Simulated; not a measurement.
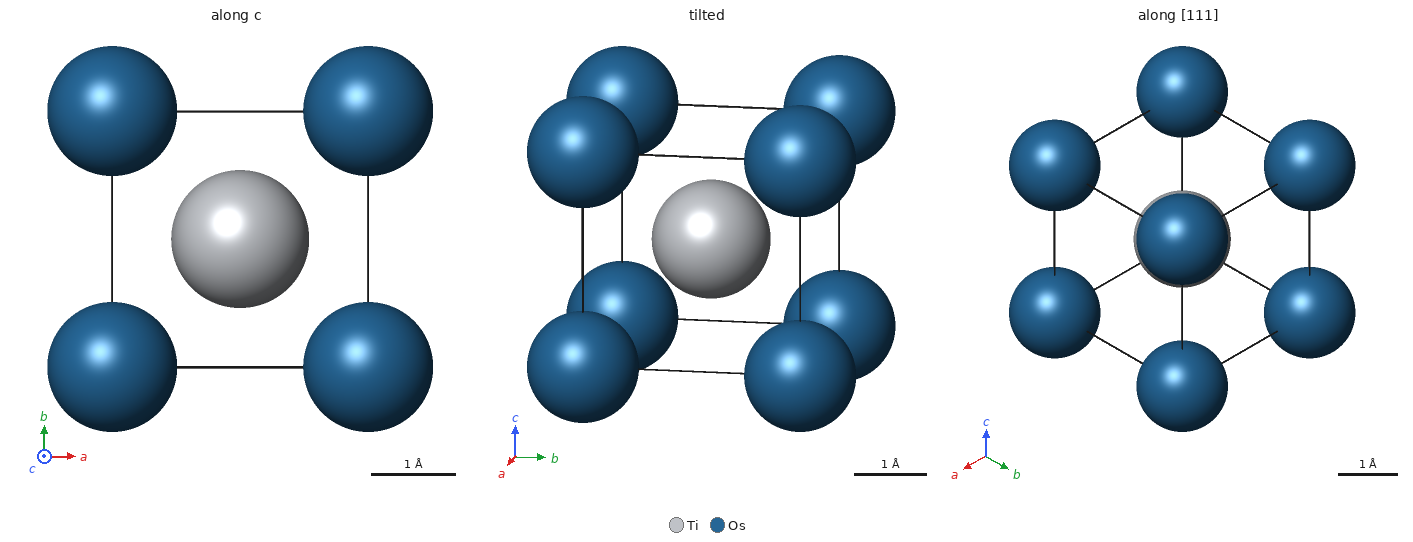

Spheres-only drawing of the structure, looking along the c axis, slightly off an axis and along [111]. Atoms at the boundary of the conventional unit cell (the box) are drawn once for each face, edge or corner they touch.

The box has a = 3.08 Å, b = 3.08 Å, c = 3.08 Å, α = 90.00°, β = 90.00°, γ = 90.00°.

Work out the formula from the picture.

TiOs. The cell holds 1 Ti, 1 Os, counting shared atoms by their share.

Determine the space group.

Pm-3m (No. 221), with Ti on 1b and Os on 1a.

Structure type?

Caesium chloride (CsCl, B2) type.

Source of the structure: a structure as deposited in the Crystallography Open Database. Earlier steps of the study may have refined or changed the cell and positions. An electronic-structure calculation with the program was run on it.

The run behind this (2 atoms in its input) took 4.8 s on one thread of Arm Neoverse V1, with a peak memory of 0.33 GiB. The host was shared with other jobs. The program was a development build.
